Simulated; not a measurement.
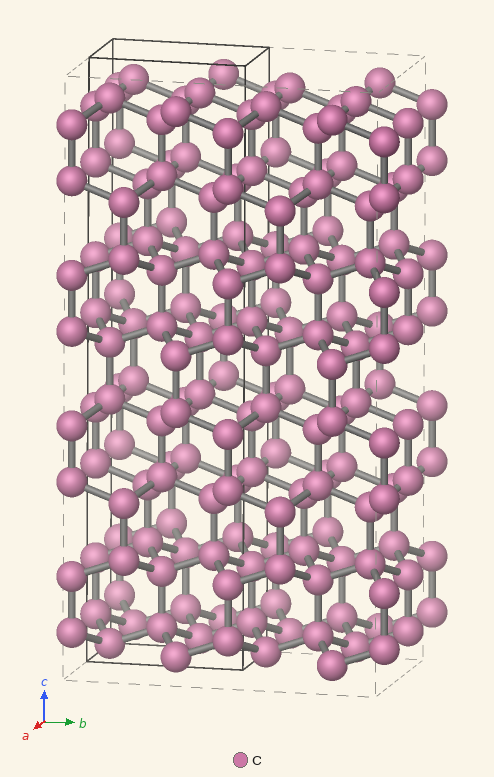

The image is a ball-and-stick drawing of a crystal, viewed slightly off an axis. 2×2×1 cells are drawn; the solid outline is the conventional unit cell.

The cell is given by a = 2.518 Å, b = 4.361 Å, c = 16.611 Å, α = 90.00°, β = 90.87°, γ = 90.00°.

The composition is C.

Question: Give the crystal system and centring.

Answer: Base-centred monoclinic.

Question: What is the coordination of C?

Answer: Four C in a distorted tetrahedral arrangement at about 1.5 Å.

Question: Is the bonded network molecular, chain-like, layered or three-dimensional?

Answer: The bonds build a three-dimensional framework.

Its origin is an entry, possibly a prediction, of the Crystallography Open Database. The cell was then strained or its atoms displaced on purpose. It went into a calculation with the program.

At this level of theory the run's own cell isn't at rest (force components up to 1.7 eV/Å), so its distances can differ from those at equilibrium, the more so the softer the solid.

Run time: the PBE single point behind this (16 atoms in its input) took 9 s (wall time) on 2 threads of Intel Xeon Platinum 8488C (Sapphire Rapids), with a peak memory of 0.49 GiB. The host was shared, so the time is rough. The program was a development build.
